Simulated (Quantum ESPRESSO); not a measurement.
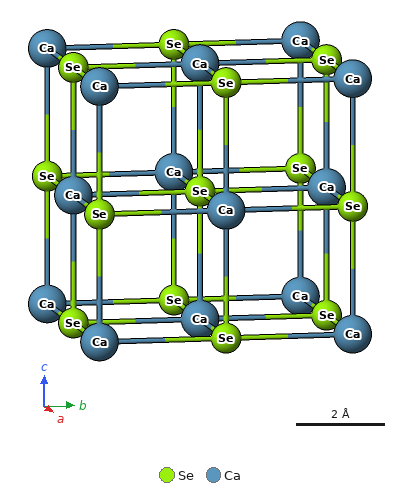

*The structure as given in the input (ball-and-stick view of the cell 4 times as large as that of the calculation, set on its symmetry axes, seen slightly off an axis). An atom can appear more than once, as a periodic image.*

Near neighbours in the periodic cell (some may lie outside the picture): Se has 6 Ca at 2.96 Å; Ca has 6 Se at 2.96 Å.

# Optical-spectrum calculation of CaSe

The run: optical-spectrum calculation of CaSe (Fm-3m, 2 atoms in the cell). Method and program: Kohn-Sham DFT of a periodic cell, SCAN with D3(BJ), SG15 PBE 1.2, no spin polarisation (Quantum ESPRESSO 7.5).

The structure derives from an entry of the Crystallography Open Database.

**Input file**
```
&CONTROL
  calculation = 'scf'
  prefix = 'pwscf'
  outdir = './tmp'
  pseudo_dir = './pseudo'
  tprnfor = .true.
  tstress = .true.
  disk_io = 'low'
/
&SYSTEM
  ibrav = 0
  nat = 2
  ntyp = 2
  ecutwfc = 91
  nbnd = 22
  input_dft = 'scan'
  occupations = 'smearing'
  smearing = 'fd'
  degauss = 0.00367493
  vdw_corr = 'grimme-d3'
  dftd3_version = 4
  nosym = .true.
  noinv = .true.
/
&ELECTRONS
  conv_thr = 1d-08
  electron_maxstep = 120
  mixing_beta = 0.9
/
ATOMIC_SPECIES
Se    78.9710 Se_ONCV_PBE-1.2.upf
Ca    40.0780 Ca_ONCV_PBE-1.2.upf
CELL_PARAMETERS angstrom
   0.0000000000    2.9560000000    2.9560000000
   2.9560000000    0.0000000000    2.9560000000
   2.9560000000    2.9560000000    0.0000000000
ATOMIC_POSITIONS angstrom
Se     2.9560000000    2.9560000000    2.9560000000
Ca     0.0000000000    0.0000000000    0.0000000000
K_POINTS automatic
6 6 6 0 0 0
```

**File epsilon.in**
```
&INPUTPP
  prefix = 'pwscf'
  outdir = './tmp'
  calculation = 'eps'
/
&ENERGY_GRID
  smeartype = 'gauss'
  intersmear = 0.15
  intrasmear = 0
  wmin = 0
  wmax = 25
  nw = 251
/
```

Launched with:
```bash
OMP_NUM_THREADS=1 pw.x -in pw.in > pw.out
OMP_NUM_THREADS=1 epsilon.x -in epsilon.in > epsilon.out
```

**The program's output**
```
This program is part of the open-source Quantum ESPRESSO suite
     for quantum simulation of materials; please cite
         "P. Giannozzi et al., J. Phys.:Condens. Matter 21 395502 (2009);
         "P. Giannozzi et al., J. Phys.:Condens. Matter 29 465901 (2017);
         "P. Giannozzi et al., J. Chem. Phys. 152 154105 (2020);
          URL
     in publications or presentations arising from this work. More details at

     IMPORTANT: XC functional enforced from input :
     Exchange-correlation= SCAN
                           (   0   0   0   0   0 263 267)
     Any further DFT definition will be discarded
     Please, verify this is what you really want

     G-vector sticks info
     --------------------
     sticks:   dense  smooth     PW     G-vecs:    dense   smooth      PW
     Sum        1555    1555    451                40821    40821    6423

     Using Slab Decomposition

     bravais-lattice index     =            0
     lattice parameter (alat)  =       7.8998  a.u.
     unit-cell volume          =     348.6100 (a.u.)^3
     number of atoms/cell      =            2
     number of atomic types    =            2
     number of electrons       =        16.00
     number of Kohn-Sham states=           22
     kinetic-energy cutoff     =      91.0000  Ry
     charge density cutoff     =     364.0000  Ry
     scf convergence threshold =      1.0E-08
     mixing beta               =       0.9000
     number of iterations used =            8  plain     mixing
     Exchange-correlation= SCAN
                           (   0   0   0   0   0 263 267)

     celldm(1)=   7.899840  celldm(2)=   0.000000  celldm(3)=   0.000000
     celldm(4)=   0.000000  celldm(5)=   0.000000  celldm(6)=   0.000000

     crystal axes: (cart. coord. in units of alat)
               a(1) = (   0.000000   0.707107   0.707107 )
               a(2) = (   0.707107   0.000000   0.707107 )
               a(3) = (   0.707107   0.707107   0.000000 )

     reciprocal axes: (cart. coord. in units 2 pi/alat)
               b(1) = ( -0.707107  0.707107  0.707107 )
               b(2) = (  0.707107 -0.707107  0.707107 )
               b(3) = (  0.707107  0.707107 -0.707107 )

     PseudoPot. # 1 for Se read from file:
     Se_ONCV_PBE-1.2.upf
     Pseudo is Norm-conserving, Zval =  6.0
     Generated using ONCVPSP code by D. R. Hamann
     Using radial grid of  602 points,  6 beta functions with:
                l(1) =   0
                l(2) =   0
                l(3) =   1
                l(4) =   1
                l(5) =   2
                l(6) =   2

     PseudoPot. # 2 for Ca read from file:
     Ca_ONCV_PBE-1.2.upf
     Pseudo is Norm-conserving, Zval = 10.0
     Generated using ONCVPSP code by D. R. Hamann
     Using radial grid of  602 points,  6 beta functions with:
                l(1) =   0
                l(2) =   0
                l(3) =   1
                l(4) =   1
                l(5) =   2
                l(6) =   2

     atomic species   valence    mass     pseudopotential
     Se                6.00    78.97100     Se( 1.00)
     Ca               10.00    40.07800     Ca( 1.00)

     No symmetry found

   Cartesian axes

     site n.     atom                  positions (alat units)
         1        Se     tau(   1) = (   0.7071068   0.7071068   0.7071068  )
         2        Ca     tau(   2) = (   0.0000000   0.0000000   0.0000000  )

     --------------------------------------------
     DFT-D3 Dispersion Correction (3-body terms):
     --------------------------------------------
       Reference C6 values for interpolation:

         atom   Coordination number   C6
         Ca         0.000          4705.37
         Ca         0.983          3050.38
         Ca         1.935           686.67
         Se         0.000           427.35
         Se         0.990           427.57
         Se         1.981           421.05

       Values used:

         atom   Coordination number  R0_AB[au]  C6      C8
         Se         5.909            3.332    421.05  29958.36
         Ca        11.043            3.877    686.67 103151.01

         Molecular C6 ( Ry / a.u.^6 ) =      2157.16

     number of k points=   216  Fermi-Dirac smearing, width (Ry)=  0.0037

     Number of k-points >= 100: set verbosity='high' to print them.

     Dense  grid:    40821 G-vectors     FFT dimensions: (  48,  48,  48)

     WARNING: libxc functional with ID  263 depends
      on external parameters: check the user_guide of
      QE if you need to modify them or to check their
      default values.

     Initial potential from superposition of free atoms

     starting charge      15.7781, renormalised to      16.0000
     Starting wfcs are random

     Self-consistent Calculation

     iteration #  1     ecut=    91.00 Ry     beta= 0.90
     Davidson diagonalization with overlap
     ethr =  1.00E-02,  avg # of iterations =  9.6

     total energy              =     -93.04071840 Ry
     estimated scf accuracy    <       4.26020585 Ry

     iteration #  2     ecut=    91.00 Ry     beta= 0.90
     Davidson diagonalization with overlap
     ethr =  1.00E-02,  avg # of iterations =  1.0

     total energy              =     -93.05815148 Ry
     estimated scf accuracy    <       0.13649401 Ry

     iteration #  3     ecut=    91.00 Ry     beta= 0.90
     Davidson diagonalization with overlap
     ethr =  8.53E-04,  avg # of iterations =  1.2

     total energy              =     -93.06360121 Ry
     estimated scf accuracy    <       0.04165474 Ry

     iteration #  4     ecut=    91.00 Ry     beta= 0.90
     Davidson diagonalization with overlap
     ethr =  2.60E-04,  avg # of iterations =  1.4

     total energy              =     -93.06918163 Ry
     estimated scf accuracy    <       0.00089650 Ry

     iteration #  5     ecut=    91.00 Ry     beta= 0.90
     Davidson diagonalization with overlap
     ethr =  5.60E-06,  avg # of iterations =  5.0

     total energy              =     -93.06934955 Ry
     estimated scf accuracy    <       0.00000146 Ry

     iteration #  6     ecut=    91.00 Ry     beta= 0.90
     Davidson diagonalization with overlap
     ethr =  9.15E-09,  avg # of iterations =  2.9

     total energy              =     -93.06935061 Ry
     estimated scf accuracy    <       0.00000116 Ry

     iteration #  7     ecut=    91.00 Ry     beta= 0.90
     Davidson diagonalization with overlap
     ethr =  7.28E-09,  avg # of iterations =  1.0

     total energy              =     -93.06935063 Ry
     estimated scf accuracy    <       0.00000002 Ry

     iteration #  8     ecut=    91.00 Ry     beta= 0.90
     Davidson diagonalization with overlap
     ethr =  1.29E-10,  avg # of iterations =  1.1

     End of self-consistent calculation

     Number of k-points >= 100: set verbosity='high' to print the bands.

     the Fermi energy is     7.0071 ev

!    total energy              =     -93.06935063 Ry
     estimated scf accuracy    <          1.1E-10 Ry
     smearing contrib. (-TS)   =      -0.00000000 Ry
     internal energy E=F+TS    =     -93.06935063 Ry

     The total energy is F=E-TS. E is the sum of the following terms:
     one-electron contribution =     -30.38811840 Ry
     hartree contribution      =      19.47171920 Ry
     xc contribution           =     -14.62285960 Ry
     ewald contribution        =     -67.51746150 Ry
     DFT-D3 Dispersion         =      -0.01263033 Ry

     convergence has been achieved in   8 iterations

     Forces acting on atoms (cartesian axes, Ry/au):

     atom    1 type  1   force =     0.00000017   -0.00000000   -0.00000007
     atom    2 type  2   force =    -0.00000017    0.00000000    0.00000007

     Total force =     0.000000     Total SCF correction =     0.000011
     SCF correction compared to forces is large: reduce conv_thr to get better values

     Computing stress (Cartesian axis) and pressure

          total   stress  (Ry/bohr**3)                   (kbar)     P=        2.47
   0.00001679   0.00000000   0.00000000            2.47        0.00        0.00
   0.00000000   0.00001680   0.00000000            0.00        2.47        0.00
   0.00000000   0.00000000   0.00001680            0.00        0.00        2.47

=------------------------------------------------------------------------------=
   JOB DONE.
=------------------------------------------------------------------------------=
```

**File epsilon.out**
```
This program is part of the open-source Quantum ESPRESSO suite
     for quantum simulation of materials; please cite
         "P. Giannozzi et al., J. Phys.:Condens. Matter 21 395502 (2009);
         "P. Giannozzi et al., J. Phys.:Condens. Matter 29 465901 (2017);
         "P. Giannozzi et al., J. Chem. Phys. 152 154105 (2020);
          URL
     in publications or presentations arising from this work. More details at

     Reading input file...
     Broadcasting variables...
     Reading PW restart file...

     ./tmp/pwscf.save/

     WARNING: libxc functional with ID  263 depends
      on external parameters: check the user_guide of
      QE if you need to modify them or to check their
      default values.

     IMPORTANT: XC functional enforced from input :
     Exchange-correlation= SCAN
                           (   0   0   0   0   0 263 267)
     Any further DFT definition will be discarded
     Please, verify this is what you really want

     G-vector sticks info
     --------------------
     sticks:   dense  smooth     PW     G-vecs:    dense   smooth      PW
     Sum        1555    1555    451                40821    40821    6423

     Using Slab Decomposition

     Reading meta-gga kinetic term

     Fermi energy [eV] is:  7.00709
     The system is a metal (occupations are not fixed)...
     metallic system: redefining wmin =     0.001000

     Performing eps calculation...

     xx,yy,zz plasmon frequences [eV] are:    14.188894447   14.188915449   14.191093845

     Writing output on file...

=------------------------------------------------------------------------------=
   JOB DONE.
=------------------------------------------------------------------------------=
```

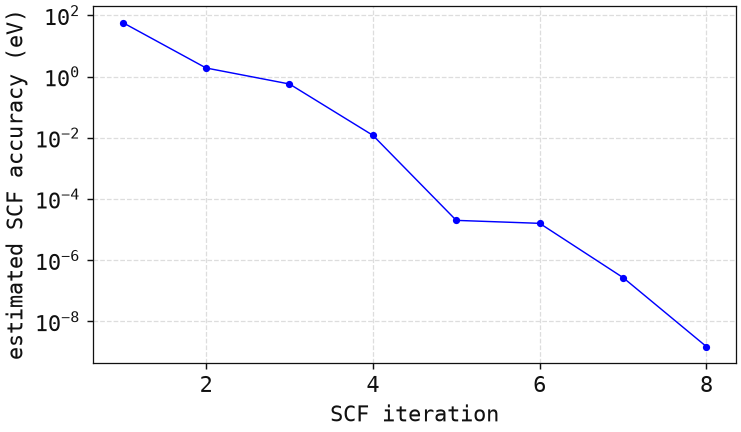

*Convergence of the self-consistent field: estimated SCF accuracy against the iteration.*

The field takes 8 iterations in all.

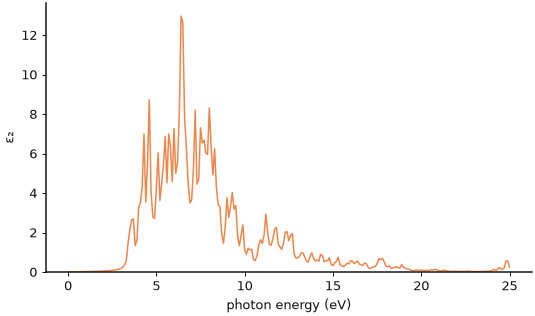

*Imaginary part of the dielectric function (first component that the program prints).*

The highest peak, 13.0, lies at 6.40 eV.

**Summary**

| quantity | value |
| --- | --- |
| outcome | converged |
| space group (tolerance 0.01 Å) | Fm-3m (225) |
| electrons treated | 16 |
| free energy | −1266.2730 eV |
| Fermi energy | 7.007 eV |
| gap on the k-point mesh | 2.50 eV |
| pressure | 0.25 GPa |
| largest force (length of the vector) | under 0.001 eV/Å |
| hardware | 1 thread of AMD EPYC (Zen 3), 24 GiB of memory available, shared host |
| wall time | 12 min |
| peak memory | 0.46 GiB |

**Remarks**

Settings noted for this run: ecut_scale set to 1.3; mixing_beta set to 0.9. Further notes kept with the run: potentials made for another functional. Notes on the run: SCF correction compared to forces is large. Points of doubt noted for this run: potentials made for another functional.
